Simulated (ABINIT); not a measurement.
Run report: Ge, phonons q calculation (part 2 of 2)

Continued. System: Ge (Fd-3m, 2 atoms in the cell). Method: Kohn-Sham DFT of a periodic cell, PBE, JTH PAW PBE v2.0, no spin polarisation (ABINIT 10.8.3); cutoff 598.65 eV, 4×4×4 k-mesh, fermi-dirac of 0.05 eV. The structure derives from an entry of the Crystallography Open Database.

Geometry of the input (Å; fractional positions):
```
0.0000  2.8849  2.8849
2.8849  0.0000  2.8849
2.8849  2.8849  0.0000
Ge 0.7500  0.7500  0.7500
Ge 0.5000  0.5000  0.5000
```

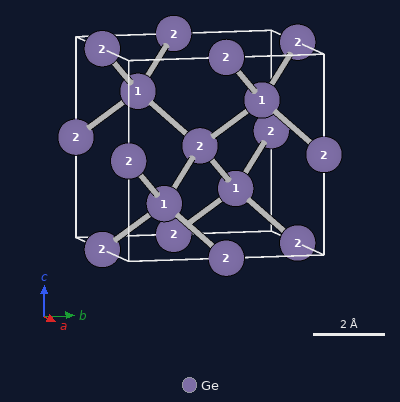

*The structure (ball-and-stick view of the cell 4 times as large as that of the calculation, set on its symmetry axes, seen slightly off an axis; atoms are numbered from 1 in the order of the input).*

**Output, continued**
```
 cartesian forces (eV/Angstrom) at end:
    1     -0.00000000000000    -0.00000000000000    -0.00000000000000
    2     -0.00000000000000    -0.00000000000000    -0.00000000000000
 frms,max,avg= 0.0000000E+00 0.0000000E+00   0.000E+00  0.000E+00  0.000E+00 e/A
 length scales=  1.889726125908  1.889726125908  1.889726125908 bohr
              =  1.000000000000  1.000000000000  1.000000000000 angstroms
 Fermi (or HOMO) energy (hartree) =   0.22891   Average Vxc (hartree)=  -0.33161
 Eigenvalues (hartree) for nkpt=  10  k points:
 kpt#   1, nband= 22, wtk=  0.09375, kpt= -0.1250 -0.2500  0.0000 (reduced coord)
  -0.67793   -0.67772   -0.67716   -0.67540   -0.67476   -0.67120   -0.66990   -0.66929
  -0.66872   -0.66832   -0.19836    0.07727    0.17875    0.18236    0.29793    0.32120
   0.39445    0.40503    0.49492    0.55183    0.57714    0.63070
      occupation numbers for kpt#   1
   2.00000    2.00000    2.00000    2.00000    2.00000    2.00000    2.00000    2.00000
   2.00000    2.00000    2.00000    2.00000    2.00000    2.00000    0.00000    0.00000
   0.00000    0.00000    0.00000    0.00000    0.00000    0.00000
 prteigrs : prtvol=0 or 1, do not print more k-points.

--- !EnergyTerms
iteration_state     : {dtset: 1, }
comment             : Components of total free energy in Hartree
kinetic             :  1.30085726233902E+01
hartree             :  4.56063521143142E+01
xc                  : -4.59506323234486E+00
Ewald energy        : -9.68352757625512E+01
psp_core            :  3.50182845574929E+00
local_psp           : -1.47130594870335E+02
PAW spherical_terms : -4.71484816957055E+00
internal            : -1.91159028841348E+02
'-kT*entropy'       : -2.12057248028756E-05
total_energy        : -1.91159050047073E+02
total_energy_eV     : -5.20170274524571E+03
...

--- !EnergyTermsDC
iteration_state     : {dtset: 1, }
comment             : '"Double-counting" decomposition of free energy'
band_energy         : -1.32131772583594E+01
Ewald energy        : -9.68352757625512E+01
psp_core            :  3.50182845574929E+00
xc_dc               : -4.44145198923149E+01
PAW spherical_terms : -4.01978846241482E+01
internal            : -1.91159029081624E+02
'-kT*entropy'       : -2.12057248028756E-05
total_energy_dc     : -1.91159050287349E+02
total_energy_dc_eV  : -5.20170275178397E+03
...

--- !EnergyTermsWithPAWCore
iteration_state     : {dtset: 1, }
comment             : 'Components of total free energy, including PAW core contributions'
Total energy        : -4.19799553822919E+03
Total energy DC     : -4.19799553846946E+03
Total energy (eV)   : -1.14233278049659E+05
Total energy DC (eV): -1.14233278056198E+05
...

 Cartesian components of stress tensor (hartree/bohr^3)
  sigma(1 1)=  7.33320526E-06  sigma(3 2)=  0.00000000E+00
  sigma(2 2)=  7.33320526E-06  sigma(3 1)=  0.00000000E+00
  sigma(3 3)=  7.33320526E-06  sigma(2 1)=  0.00000000E+00

-Cartesian components of stress tensor (GPa)         [Pressure= -2.1575E-01 GPa]
- sigma(1 1)=  2.15750347E-01  sigma(3 2)=  0.00000000E+00
- sigma(2 2)=  2.15750347E-01  sigma(3 1)=  0.00000000E+00
- sigma(3 3)=  2.15750347E-01  sigma(2 1)=  0.00000000E+00

================================================================================
== DATASET  2 ==================================================================

--- !DatasetInfo
iteration_state: {dtset: 2, }
dimensions: {natom: 2, nkpt: 256, mband: 22, nsppol: 1, nspinor: 1, nspden: 1, mpw: 1607, }
cutoff_energies: {ecut:  22.0, pawecutdg:  44.0, }
electrons: {nelect:   2.80000000E+01, charge:   0.00000000E+00, occopt:   3.00000000E+00, tsmear:   1.83747000E-03, }
meta: {optdriver: 1, rfphon: 1, }
...

 mkfilename : getwfk/=0, take file _WFK from output of DATASET   1.

 Exchange-correlation functional for the present dataset will be:
  GGA: Perdew-Burke-Ernzerhof functional - ixc=11
  J.P.Perdew, K.Burke, M.Ernzerhof, PRL 77, 3865 (1996)

 Real(R)+Recip(G) space primitive vectors, cartesian coordinates (Bohr,Bohr^-1):
 R(1)=  0.0000000  5.4515899  5.4515899  G(1)= -0.0917164  0.0917164  0.0917164
 R(2)=  5.4515899  0.0000000  5.4515899  G(2)=  0.0917164 -0.0917164  0.0917164
 R(3)=  5.4515899  5.4515899  0.0000000  G(3)=  0.0917164  0.0917164 -0.0917164
 Unit cell volume ucvol=  3.2404067E+02 bohr^3
 Angles (23,13,12)=  6.00000000E+01  6.00000000E+01  6.00000000E+01 degrees
 setup1 : take into account q-point for computing boxcut.

 Coarse grid specifications (used for wave-functions):

 getcut: wavevector=  0.5000  0.2500  0.7500  ngfft=  36  36  36
         ecut(hartree)=     22.000   => boxcut(ratio)=   2.11958

 Fine grid specifications (used for densities):

 getcut: wavevector=  0.5000  0.2500  0.7500  ngfft=  48  48  48
         ecut(hartree)=     44.000   => boxcut(ratio)=   2.01999
--------------------------------------------------------------------------------

 ==>  initialize data related to q vector <==

 The list of irreducible perturbations for this q vector is:
    1)    idir= 1    ipert=   1
    2)    idir= 2    ipert=   1

================================================================================

 The perturbation idir=   3  ipert=   1 is
 symmetric of a previously calculated perturbation.
 So, its SCF calculation is not needed.

 The perturbation idir=   1  ipert=   2 is
 symmetric of a previously calculated perturbation.
 So, its SCF calculation is not needed.

 The perturbation idir=   2  ipert=   2 is
 symmetric of a previously calculated perturbation.
 So, its SCF calculation is not needed.

 The perturbation idir=   3  ipert=   2 is
 symmetric of a previously calculated perturbation.
 So, its SCF calculation is not needed.

--------------------------------------------------------------------------------
 Perturbation wavevector (in red.coord.)   0.500000  0.250000  0.750000
 Perturbation : displacement of atom   1   along direction   1
 The set of symmetries contains only one element for this perturbation.
 symkpt : not enough symmetry to change the number of k points.

--------------------------------------------------------------------------------

--------------------------------------------------------------------------------

 dfpt_looppert : total number of electrons, from k and k+q
  fully or partially occupied states are    2.800000E+01 and    2.800000E+01.
 Initialisation of the first-order wave-functions :
  ireadwf=   0

--- !BeginCycle
iteration_state: {dtset: 2, }
solver: {iscf: 7, nstep: 80, nline: 4, wfoptalg: 10, }
tolerances: {tolvrs: 1.00E-08, }
...

     iter   2DEtotal(Ha)        deltaE(Ha) residm    vres2
-ETOT  1   3376.5355940034      3.276E+03 1.139E+02 3.986E+07
 ETOT  2   357.28715907239     -3.019E+03 2.761E+01 4.062E+06
 ETOT  3   23.244850667961     -3.340E+02 9.381E+00 1.093E+05
 ETOT  4   10.042918302740     -1.320E+01 1.535E+00 2.663E+04
 ETOT  5   6.6274573768816     -3.415E+00 1.313E-01 5.376E+03
 ETOT  6   6.2875718308870     -3.399E-01 1.611E-01 7.969E+02
 ETOT  7   6.2137329667877     -7.384E-02 1.042E-02 1.269E+01
 ETOT  8   6.2134990883820     -2.339E-04 7.599E-03 2.913E+00
 ETOT  9   6.2128136051534     -6.855E-04 5.433E-04 4.666E-01
 ETOT 10   6.2126471241028     -1.665E-04 2.323E-04 1.204E-01
 ETOT 11   6.2126346094825     -1.251E-05 2.833E-05 2.158E-03
 ETOT 12   6.2126342761763     -3.333E-07 1.124E-05 3.133E-04
 ETOT 13   6.2126342587272     -1.745E-08 1.544E-06 5.359E-05
 ETOT 14   6.2126342484340     -1.029E-08 4.920E-07 2.082E-06
 ETOT 15   6.2126342484031     -3.092E-11 8.852E-08 5.664E-07
 ETOT 16   6.2126342481966     -2.062E-10 2.206E-08 6.121E-08
 ETOT 17   6.2126342481944     -2.274E-12 5.246E-09 4.817E-09

 At SCF step   17       vres2   =  4.82E-09 < tolvrs=  1.00E-08 =>converged.
================================================================================

 ----iterations are completed or convergence reached----

 Mean square residual over all n,k,spin=   47.687E-13; max=  52.463E-10

 2DEtotal=    0.6212634248E+01 Ha. Also 2DEtotal=    0.169054390133E+03 eV
    (2DErelax=   -9.4440012531E+01 Ha. 2DEnonrelax=    1.0065264678E+02 Ha)
    (  non-var. 2DEtotal :    6.2126321763E+00 Ha)

--------------------------------------------------------------------------------
 Perturbation wavevector (in red.coord.)   0.500000  0.250000  0.750000
 Perturbation : displacement of atom   1   along direction   2
 The set of symmetries contains only one element for this perturbation.
 symkpt : not enough symmetry to change the number of k points.

--------------------------------------------------------------------------------

--------------------------------------------------------------------------------

 dfpt_looppert : total number of electrons, from k and k+q
  fully or partially occupied states are    2.800000E+01 and    2.800000E+01.
 Initialisation of the first-order wave-functions :
  ireadwf=   0

--- !BeginCycle
iteration_state: {dtset: 2, }
solver: {iscf: 7, nstep: 80, nline: 4, wfoptalg: 10, }
tolerances: {tolvrs: 1.00E-08, }
...

     iter   2DEtotal(Ha)        deltaE(Ha) residm    vres2
-ETOT  1   2883.2321405293      2.778E+03 1.261E+02 3.182E+07
 ETOT  2   308.60863666548     -2.575E+03 2.601E+01 3.334E+06
 ETOT  3   15.621198182898     -2.930E+02 1.228E+01 7.294E+04
 ETOT  4   9.0033743285226     -6.618E+00 1.023E+00 2.235E+04
 ETOT  5   6.2120744885738     -2.791E+00 2.114E-01 4.601E+03
 ETOT  6   5.9230659224354     -2.890E-01 1.290E-01 5.894E+02
 ETOT  7   5.8615342922285     -6.153E-02 2.577E-02 8.726E+00
 ETOT  8   5.8612529042344     -2.814E-04 5.201E-03 1.755E+00
 ETOT  9   5.8607205118274     -5.324E-04 1.121E-03 2.345E-01
 ETOT 10   5.8606433680520     -7.714E-05 1.890E-04 7.006E-02
 ETOT 11   5.8606365614906     -6.807E-06 6.718E-05 4.471E-03
 ETOT 12   5.8606355968255     -9.647E-07 1.137E-05 6.525E-04
 ETOT 13   5.8606353680557     -2.288E-07 3.916E-06 3.177E-05
 ETOT 14   5.8606353645005     -3.556E-09 6.887E-07 2.425E-06
 ETOT 15   5.8606353638234     -6.769E-10 2.387E-07 9.945E-07
 ETOT 16   5.8606353636510     -1.721E-10 4.126E-08 2.785E-07
 ETOT 17   5.8606353635942     -5.707E-11 1.435E-08 2.923E-08
 ETOT 18   5.8606353635737     -2.024E-11 2.469E-09 5.189E-09

 At SCF step   18       vres2   =  5.19E-09 < tolvrs=  1.00E-08 =>converged.
================================================================================

 ----iterations are completed or convergence reached----

 Mean square residual over all n,k,spin=   18.407E-13; max=  24.689E-10

 2DEtotal=    0.5860635364E+01 Ha. Also 2DEtotal=    0.159476012525E+03 eV
    (2DErelax=   -9.9466452359E+01 Ha. 2DEnonrelax=    1.0532708772E+02 Ha)
    (  non-var. 2DEtotal :    5.8606354312E+00 Ha)

================================================================================

 ---- first-order wavefunction calculations are completed ----

 ==> Compute Derivative Database <==

  Dynamical matrix, in cartesian coordinates,
   if specified in the inputs, asr has been imposed
     j1       j2             matrix element
  dir pert dir pert     real part    imaginary part

   1    1   1    1         0.0926760835        -0.0000000000
   1    1   2    2        -0.0357063250         0.0357063302
   1    1   3    2        -0.0357063302        -0.0357063250

   2    1   2    1         0.1045199884         0.0000000000
   2    1   3    1        -0.0000000000        -0.0055648137
   2    1   1    2        -0.0357063302         0.0357063250

   3    1   2    1        -0.0000000000         0.0055648137
   3    1   3    1         0.1045199884        -0.0000000000
   3    1   1    2        -0.0357063250        -0.0357063302

   1    2   2    1        -0.0357063302        -0.0357063250
   1    2   3    1        -0.0357063250         0.0357063302
   1    2   1    2         0.0926760835         0.0000000000

   2    2   1    1        -0.0357063250        -0.0357063302
   2    2   2    2         0.1045199884        -0.0000000000
   2    2   3    2        -0.0000000000         0.0055648137

   3    2   1    1        -0.0357063302         0.0357063250
   3    2   2    2        -0.0000000000        -0.0055648137
   3    2   3    2         0.1045199884        -0.0000000000

  Phonon wavevector (reduced coordinates) :  0.50000  0.25000  0.75000
 Phonon energies in Hartree :
   4.716124E-04  4.716124E-04  8.646513E-04  8.646513E-04  1.144322E-03
   1.144322E-03
 Phonon frequencies in cm-1    :
   1.035070E+02  1.035070E+02  1.897690E+02  1.897690E+02  2.511496E+02
   2.511496E+02

== END DATASET(S) ==============================================================
================================================================================

 -outvars: echo values of variables after computation  --------
            acell      1.8897261259E+00  1.8897261259E+00  1.8897261259E+00 Bohr
           etotal1    -1.9115905029E+02
           etotal2     5.8606353636E+00
            fcart1    -0.0000000000E+00 -0.0000000000E+00 -0.0000000000E+00
                      -0.0000000000E+00 -0.0000000000E+00 -0.0000000000E+00
            fcart2     0.0000000000E+00  0.0000000000E+00  0.0000000000E+00
                       0.0000000000E+00  0.0000000000E+00  0.0000000000E+00
            rprim      0.0000000000E+00  2.8848571200E+00  2.8848571200E+00
                       2.8848571200E+00  0.0000000000E+00  2.8848571200E+00
                       2.8848571200E+00  2.8848571200E+00  0.0000000000E+00
           strten1     7.3332052563E-06  7.3332052563E-06  7.3332052563E-06
                       0.0000000000E+00  0.0000000000E+00  0.0000000000E+00
           strten2     0.0000000000E+00  0.0000000000E+00  0.0000000000E+00
                       0.0000000000E+00  0.0000000000E+00  0.0000000000E+00
           xangst      4.3272856800E+00  4.3272856800E+00  4.3272856800E+00
                       2.8848571200E+00  2.8848571200E+00  2.8848571200E+00
             xred      7.5000000000E-01  7.5000000000E-01  7.5000000000E-01
                       5.0000000000E-01  5.0000000000E-01  5.0000000000E-01
 Calculation completed.
```

**Summary**

- outcome: converged
- space group (tolerance 0.01 Å): Fd-3m (227)
- electrons treated: 28
- free energy: −5201.7028 eV
- Fermi energy: 6.229 eV
- gap on the k-point mesh: 0.44 eV
- pressure: −0.22 GPa
- largest force (length of the vector): under 0.001 eV/Å
- hardware: 1 thread of Arm Neoverse V1, 24 GiB of memory available, shared host

**Notes**

Also noted for this run: chneut/=0 not allowed with q/=0 => chneut reset to 0 locally; asr/=0 not allowed with q/=0 => asr reset to 0 locally. Points of doubt noted for this run: k mesh coarse for metal response.
